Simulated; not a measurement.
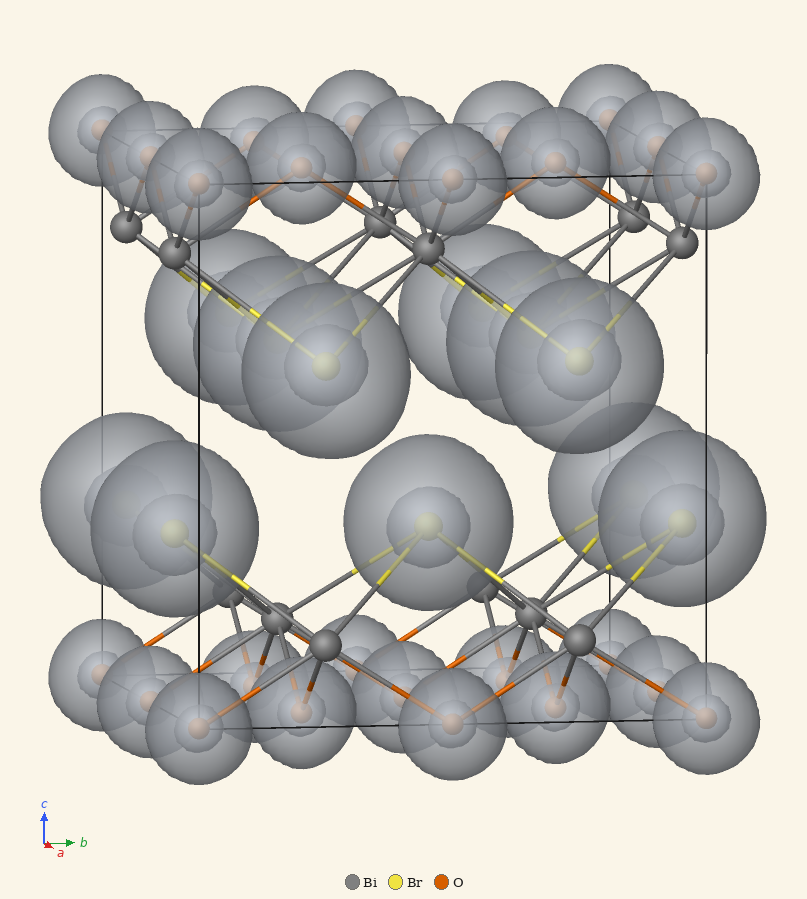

Figure 1: Bi8Br7O8 (cell with a defect). Isosurface of the ELF at 0.7 (grey), seen slightly off an axis. Core shells and regions of very low density are left out. Sticks mark near contacts.

Computed without spin polarisation.

Theory: DFT PBEsol, scalar-relativistic, plane waves, PAW.

Core electrons are frozen (PAW), and the valence fields are smoothed inside the atomic spheres.

Identify the bonds, lone pairs and shells in this picture.

Answer. At this value the surface marks out seven regions wrapped around Br (the valence shell of each) and eight regions wrapped around O (the valence shell of each), counted in one cell of 23 atoms. Any copies at cell faces, edges or corners count once.

Values along the shortest contacts:
Bi–O (2.30 Å): the ELF peaks at about 0.85 in the valence shell of O, 0.6 Å from its nucleus, and drops to about 0.25 between the two atoms: no localised pair shows between them. Bi–Br (3.16 Å): the ELF is about 0.20 at the midpoint.

Metal or insulator at this level of theory?

Answer. It has no gap at the Fermi level at this level of theory.

Cost: the PBEsol relaxation behind this (23 atoms in its input) took 2.9 min of wall time on 4 threads of Arm Neoverse V2. Launch command: `dft run input.yaml --threads 4 --pin off --max-ram 9216MiB --backend cpu --events-out ev --progress --plain --runs-dir out`. The host was shared, so the time is rough. The program was a development build.
